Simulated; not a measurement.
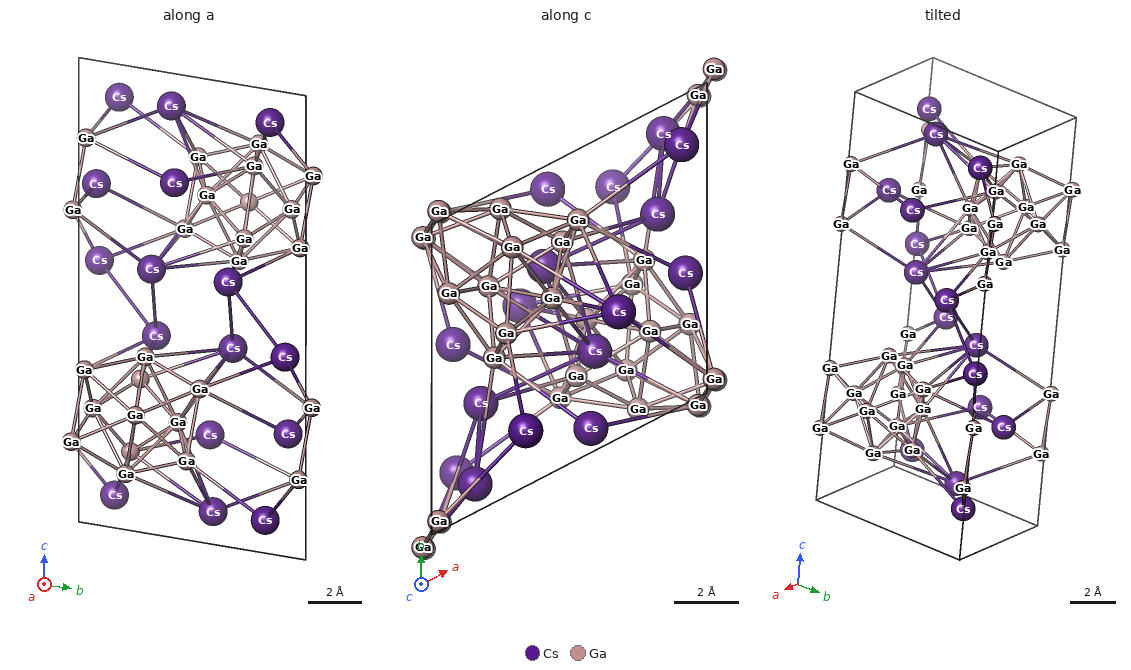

Crystal structure, ball-and-stick style, seen along the a axis, along the c axis and slightly off an axis. The parallelepiped is the unit cell. A few atoms beyond the faces are included.

- The structure is one of Cs8Ga11.
- The symmetry is that of R-3c (No. 167), on a rhombohedral (trigonal R) lattice.
- Cell content 16 Cs, 22 Ga; Z = 2.
- Neighbours within bonding distance: Cs 3 to 7 (mean 6.0) and Ga 8 to 9 (mean 8.2).

The cell started as a structure listed in the Materials Project. Atoms and cell were optimised with the program, DFT PBE, scalar-relativistic, plane waves, PAW.

Cost: the PBE cell relaxation behind this (38 atoms in its input) took 19 min (wall time) on 8 threads of Intel Xeon Platinum 8488C (Sapphire Rapids), with a peak memory of 17 GiB. The host was shared, and the program was a development build.
